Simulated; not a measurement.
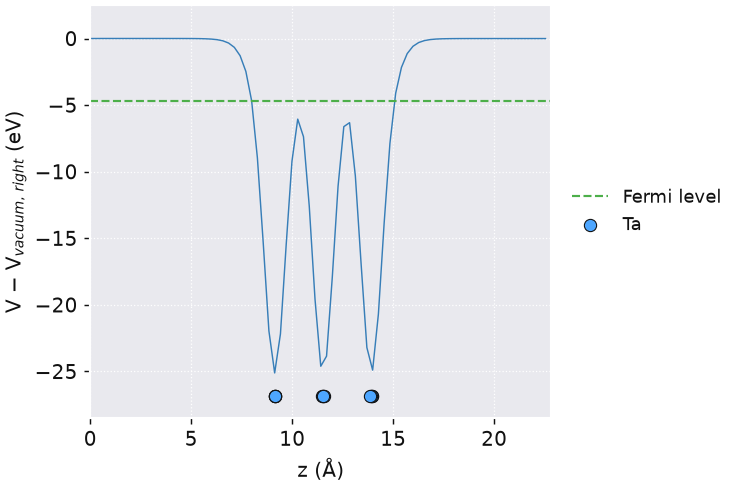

Plane-averaged electrostatic potential energy of an electron across the slab; circles at the bottom mark the heights of the atoms.

Structure: a (111) slab cut from Ta (Fm-3m), 12 atoms in the cell, the slab at its places in the relaxed adsorbed structure; a = 5.91 Å, b = 5.91 Å, c = 22.83 Å, α = 90.00°, β = 90.00°, γ = 120.00°.

Computed with an electronic-structure code: DFT PBE+D3(BJ), scalar-relativistic, plane waves, PAW, no spin polarisation, 4×4×1 k mesh, 420 eV cutoff, Gaussian smearing of 0.1 eV.

What is the work function?

Answer. The work function is 4.71 eV on the top face and 4.72 eV on the bottom face. The two vacuum levels nearly agree, so the slab has next to no dipole along its normal.

How thick are slab and vacuum?

Answer. The outermost atoms are 4.8 Å apart, which leaves 18.0 Å of vacuum in a cell 22.8 Å high.

The atoms aren't at rest in this cell (largest force 1.0 eV/Å), so the relaxed material can differ. Spin-orbit coupling is left out, which matters for Ta.

Run time: the PBE+D3(BJ) single point behind this (12 atoms in its input) took 9.4 s (wall time) on 4 threads of Intel Xeon Platinum 8488C (Sapphire Rapids), with a peak memory of 1.6 GiB. The host was shared, and the program was a development build.
